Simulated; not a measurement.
**What a change does: geometry relaxation on KBr**

System: KBr (Fm-3m, 2 atoms in the cell).
Method of run A: DFT PBEsol, scalar-relativistic, plane waves, PAW, no spin polarisation.

The structure derives from a Materials Project entry. Text and figures count atoms from 1; the logs count them from 0 in places.

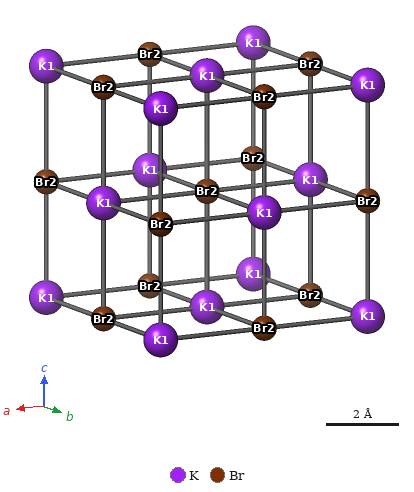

**Figure 1.** The starting structure (ball-and-stick view of the cell 4 times as large as that of the calculation, set on its symmetry axes, seen at an oblique angle; atoms are numbered from 1 in the order of the input). Near neighbours in the crystal (not all of them lie inside the picture): K has 6 Br at 3.29 Å; Br has 6 K at 3.29 Å.

## Input file, run A
```yaml
crystal:
  lattice:
    - [0.0, 3.29454097, 3.29454097]
    - [3.29454097, 0.0, 3.29454097]
    - [3.29454097, 3.29454097, 0.0]
  atoms:
    - { symbol: K, position: [0.0, 0.0, 0.0] }
    - { symbol: Br, position: [0.5, 0.5, 0.5] }
basis:
  ecutwfc: 420
kpoints:
  mp_grid: { grid: [6, 6, 6] }
hamiltonian:
  xc: pbesol
scf:
  occupations: { method: gaussian, width: 0.02 }
output:
  forces: true
  stress: true
  eigenvalues: true
  write_density: true
  write_potential: true
  elf: true
  volumetric_format: npy
relax:
  adjacent_minimum: "off"
  f_tol: 0.005
  max_steps: 80
  cell: { stress_tol: 0.05 }
```

Command:
```bash
dft run input.yaml --threads 4 --pin off --max-ram 10240MiB --backend cpu --events-out ev --progress --plain --runs-dir out
```

Hardware: 4 threads of Arm Neoverse V2, 24 GiB of memory available, shared host.

## Output, shortened to warnings, some set-up lines, iterations and results (run A)
```
Basis set: ecut = 420 eV, 1411 PW (Γ), exchange–correlation on 64×64×64 points (8 copies of the dense FFT grid, shifted against one another)
Symmetry: 48 space group operations
k-points: 16 of 216
Initial density: superposition of atomic densities (neutral atoms: chi_scale 0, normalization atom), corrected by the library's trained network
[...]
SCF iter   1: F=—  HF=-4255.984330 eV  |F-HF|=—  |Δ(HF+E_count)|=         —  Δρ=1.95e-3  dr2=2.70e-3  ethr=1.77e-3  ⟨swp⟩=6.8  Hψ=1338  notcnv=0
SCF iter   2: F=—  HF=-4255.983187 eV  |F-HF|=—  |Δ(HF+E_count)|=   1.14e-3  Δρ=7.74e-4  dr2=2.86e-4  ethr=1.69e-5  ⟨swp⟩=2.2  Hψ=499  notcnv=0
SCF iter   3: F=—  HF=-4255.983178 eV  |F-HF|=—  |Δ(HF+E_count)|=   8.78e-6  Δρ=2.11e-4  dr2=1.68e-5  ethr=1.79e-6  ⟨swp⟩=2.1  Hψ=245  notcnv=0
SCF iter   4: F=—  HF=-4255.983180 eV  |F-HF|=—  |Δ(HF+E_count)|=   1.71e-6  Δρ=6.16e-5  dr2=4.84e-6  ethr=1.05e-7  ⟨swp⟩=2.0  Hψ=304  notcnv=0
SCF iter   5: F=-4255.983178 eV  HF=-4255.983178 eV  |F-HF|=2.31e-8  |Δ(HF+E_count)|=   1.16e-6  Δρ=7.19e-6  dr2=5.70e-8  ethr=3.02e-8  ⟨swp⟩=2.0  Hψ=244  notcnv=0
[... 17 lines ...]
SCF iter   3: F=—  HF=-4255.984211 eV  |F-HF|=—  |Δ(HF+E_count)|=   2.28e-8  Δρ=1.72e-6  dr2=1.09e-9  ethr=3.57e-11  ⟨swp⟩=2.1  Hψ=249  notcnv=0
SCF iter   4: F=—  HF=-4255.984211 eV  |F-HF|=—  |Δ(HF+E_count)|=   3.86e-9  Δρ=2.42e-7  dr2=2.01e-11  ethr=1.00e-12  ⟨swp⟩=5.1  Hψ=1007  notcnv=0
SCF iter   5: F=-4255.984211 eV  HF=-4255.984211 eV  |F-HF|=0.00e0  |Δ(HF+E_count)|=  8.19e-12  Δρ=6.08e-8  dr2=2.09e-12  ethr=1.00e-12  ⟨swp⟩=5.6  Hψ=741  notcnv=0
SCF 4 converged in 5 iterations: F = -4255.984211 eV  dr2 = 2.09e-12
relax step   4: F+E_penalty+E_count = -4255.98421088 eV  Δ(F+E_penalty+E_count) = +6.609e-5 eV  max|allowed force component| = 4.733e-30 eV/Å  Δτ_max = 0.0000 Å  P = +0.006 …
basis re-selected at this cell: Δ(F+E_penalty+E_count) = +6.609e-5 eV, ΔP = +0.000 GPa vs the last step (what re-selecting the basis moved, of the pressure what is left beyond the Pulay correction that the steps carried, after the strain that the cell walked since its last selection, with what the …
SCF converged after 5 iterations
Free energy (F): -4255.984211 eV
Harris-Foulkes:  -4255.984211 eV  (|F-HF|=0.00e0)
Internal energy: -4255.984211 eV  (E = F + TS)
E sigma→0 (E₀):  -4255.984211 eV
Fermi energy:    3.305908 eV
--- Per-component energies (eV) ---
  E_band       = -131.425616
  E_kinetic    = 388.081027
  E_local      = -829.534475  (includes V_loc(G=0)·N_el)
  E_nonlocal   = 84.052819
  E_hartree    = 267.703502
  E_xc         = -395.799767
  E_vxc        = -268.500441  (∫ρ·V_xc dr)
  E_paw        = -2964.543751  (= ΣΔE_a)
  E_vpaw       = -40.931546  (= ΣTr[D̂ρ^β])
  E_aug_tail   = -0.000004  (compensation charges beyond the density's cutoff)
  E_ewald      = -806.143718
  E_core_change = 0.200155  (= ΣΔE_core)
  E_smearing   = -0.000000  (= −TS)
  E_closure    = 0.000000  (closes the sum)
  Σ components = -4255.984211   (vs F -4255.984211, Δ=0.00e0)
--- Forces (eV/Å), atoms counted from 1 ---
  atom   1  K     -0.00000000     0.00000000     0.00000000
  atom   2  Br     0.00000000    -0.00000000     0.00000000
  max |Σ_I F_I| component: 8.41e-30 eV/Å
--- Stress (GPa, compression-positive) ---
        0.005860      -0.000000      -0.000000
       -0.000000       0.005860      -0.000000
       -0.000000      -0.000000       0.005860
  P = ⅓ Tr σ = 0.0059 GPa (0.059 kbar)
--- Relaxed structure (3 steps of the walk, 3 accepted, 1 SCFs on fresh bases) ---
  F+E_penalty+E_count = -4255.98421088 eV   max|allowed force component| = 4.733e-30 eV/Å   (the final SCF, on the basis selected at the relaxed cell)
  cell:  # Å, volume = 70.2395 Å³
    - [-1.0827665569903128e-34, 3.2747923643250445, 3.2747923643250445]
    - [3.2747923643250445, 1.4012273090462876e-34, 3.2747923643250445]
    - [3.2747923643250445, 3.2747923643250445, 1.3375351586350926e-34]
  atoms:
    - { symbol: K, position: [-3.805873571478764e-37, 1.1417620715001195e-36, 1.2939970143512948e-36] }
    - { symbol: Br, position: [0.5, 0.5, 0.5] }
```

For run B the input was changed thus:
```diff
+  pseudopotentials: { kind: paw_fr }
-  write_density: true
-  write_potential: true
-  elf: true
-  volumetric_format: npy
+magnetization:
+  noncollinear: true
+  spin_orbit: true
```

How does run B compare with run A?

Spin–orbit coupling is switched on. The total energies belong to different models, so their difference says nothing on which is more stable or more accurate. The gap on the mesh goes from 4.34 to 4.17 eV. The SCF takes 20 iterations over all geometry steps against 19. The two runs start from different initial densities, which also moves the count.

## Output, shortened to warnings, some set-up lines, iterations and results (run B)
```
Basis set: ecut = 420 eV, 1411 PW (Γ), exchange–correlation on 64×64×64 points (8 copies of the dense FFT grid, shifted against one another)
Symmetry: 48 space group operations + 48 with time reversal
k-points: 16 of 216
Initial density: superposition of atomic densities (chi_scale 0.1, normalization cell, long waves kept (reshape's long-wave potential 0.00 eV rms))
[...]
SCF iter   1: F=—  HF=-4256.999559 eV  |F-HF|=—  |Δ(HF+E_count)|=         —  Δρ=3.48e-2  dr2=1.47e0  dr2_m=0.00e0 (ungated)  ethr=3.10e-3  |M|=0.00e0 ∫|m|=0.00e0 μB  …
SCF iter   2: F=—  HF=-4256.455233 eV  |F-HF|=—  |Δ(HF+E_count)|=   5.44e-1  Δρ=1.39e-2  dr2=2.59e-1  dr2_m=0.00e0 (ungated)  ethr=3.10e-3  |M|=0.00e0 ∫|m|=0.00e0 μB  …
SCF iter   3: F=—  HF=-4256.351984 eV  |F-HF|=—  |Δ(HF+E_count)|=   1.03e-1  Δρ=4.16e-3  dr2=1.56e-2  dr2_m=0.00e0 (ungated)  ethr=1.62e-3  |M|=0.00e0 ∫|m|=0.00e0 μB  …
SCF iter   4: F=—  HF=-4256.355881 eV  |F-HF|=—  |Δ(HF+E_count)|=   3.90e-3  Δρ=1.17e-3  dr2=1.07e-3  dr2_m=0.00e0 (ungated)  ethr=9.77e-5  |M|=0.00e0 ∫|m|=0.00e0 μB  …
SCF iter   5: F=—  HF=-4256.356688 eV  |F-HF|=—  |Δ(HF+E_count)|=   8.07e-4  Δρ=1.50e-4  dr2=2.13e-5  dr2_m=0.00e0 (ungated)  ethr=6.68e-6  |M|=0.00e0 ∫|m|=0.00e0 μB  …
[... 18 lines ...]
SCF iter   3: F=—  HF=-4256.357722 eV  |F-HF|=—  |Δ(HF+E_count)|=   4.82e-8  Δρ=2.12e-6  dr2=1.57e-9  dr2_m=0.00e0 (ungated)  ethr=8.81e-11  |M|=0.00e0 ∫|m|=0.00e0 μB  …
SCF iter   4: F=—  HF=-4256.357722 eV  |F-HF|=—  |Δ(HF+E_count)|=   5.13e-9  Δρ=3.58e-7  dr2=4.81e-11  dr2_m=0.00e0 (ungated)  ethr=9.80e-12  |M|=0.00e0 ∫|m|=0.00e0 μB  …
SCF iter   5: F=-4256.357722 eV  HF=-4256.357722 eV  |F-HF|=2.73e-12  |Δ(HF+E_count)|=  3.18e-11  Δρ=7.11e-8  dr2=2.05e-12  dr2_m=0.00e0 (ungated)  ethr=1.00e-12  |M|=0.00e0 …
SCF 4 converged in 5 iterations: F = -4256.357722 eV  dr2 = 2.05e-12
relax step   4: F+E_penalty+E_count = -4256.35772231 eV  Δ(F+E_penalty+E_count) = +6.591e-5 eV  max|allowed force component| = 4.667e-30 eV/Å  Δτ_max = 0.0000 Å  P = +0.006 …
basis re-selected at this cell: Δ(F+E_penalty+E_count) = +6.591e-5 eV, ΔP = +0.000 GPa vs the last step (what re-selecting the basis moved, of the pressure what is left beyond the Pulay correction that the steps carried, after the strain that the cell walked since its last selection, with what the …
SCF converged after 5 iterations
Magnetization: |M| = 0.0000 μB,  M = (+0.0000, +0.0000, +0.0000) μB
Absolute magnetization: 0.0000 μB (∫|m|)
  site 0: m = (+0.0000, +0.0000, +0.0000) μB, |m| = 0.0000 μB  (R = 1.35 Å)
  site 1: m = (+0.0000, +0.0000, +0.0000) μB, |m| = 0.0000 μB  (R = 1.35 Å)
Free energy (F): -4256.357722 eV
Harris-Foulkes:  -4256.357722 eV  (|F-HF|=2.73e-12)
Internal energy: -4256.357722 eV  (E = F + TS)
E sigma→0 (E₀):  -4256.357722 eV
Fermi energy:    3.385120 eV
--- Per-component energies (eV) ---
  E_band       = -131.477077
  E_kinetic    = 388.122689
  E_local      = -829.711679  (includes V_loc(G=0)·N_el)
  E_nonlocal   = 84.099798
  E_hartree    = 267.751419
  E_xc         = -395.780375
  E_vxc        = -268.504175  (∫ρ·V_xc dr)
  E_paw        = -2964.954455  (= ΣΔE_a)
  E_vpaw       = -40.986549  (= ΣTr[D̂ρ^β])
  E_aug_tail   = -0.000004  (compensation charges beyond the density's cutoff)
  E_ewald      = -806.085772
  E_core_change = 0.200658  (= ΣΔE_core)
  E_smearing   = -0.000000  (= −TS)
  E_closure    = 0.000000  (closes the sum)
  Σ components = -4256.357722   (vs F -4256.357722, Δ=0.00e0)
--- Forces (eV/Å), atoms counted from 1 ---
  atom   1  K     -0.00000000     0.00000000    -0.00000000
  atom   2  Br     0.00000000    -0.00000000    -0.00000000
  max |Σ_I F_I| component: 7.53e-30 eV/Å
--- Stress (GPa, compression-positive) ---
        0.005813      -0.000000      -0.000000
       -0.000000       0.005813      -0.000000
       -0.000000      -0.000000       0.005813
  P = ⅓ Tr σ = 0.0058 GPa (0.058 kbar)
--- Relaxed structure (3 steps of the walk, 3 accepted, 1 SCFs on fresh bases) ---
  F+E_penalty+E_count = -4256.35772231 eV   max|allowed force component| = 4.667e-30 eV/Å   (the final SCF, on the basis selected at the relaxed cell)
  cell:  # Å, volume = 70.2546 Å³
    - [-1.6177714707342443e-33, 3.2750277735294158, 3.2750277735294158]
    - [3.2750277735294158, -1.9489798025825628e-33, 3.2750277735294158]
    - [3.2750277735294158, 3.2750277735294158, -2.9553066293693367e-33]
[...]
```

## The two runs side by side

| quantity | run A | run B |
| --- | --- | --- |
| outcome | converged | converged |
| free energy per atom (eV) | −2127.9921 | −2128.1789 |
| gap on the mesh (eV) | 4.34 | 4.17 |
| pressure (GPa) | 0.01 | 0.01 |
| volume per atom (Å³) | 35.12 | 35.13 |
| largest force (eV/Å) | 0.000 | 0.000 |
| SCF iterations | 19 | 20 |
| irreducible k-points | 16 | 16 |
| net moment of the cell (μB) | – | 0.00 |
| absolute moment of the cell (μB) | – | 0.00 |
| wall time (shared host) | 1.4 s | 5.5 s |
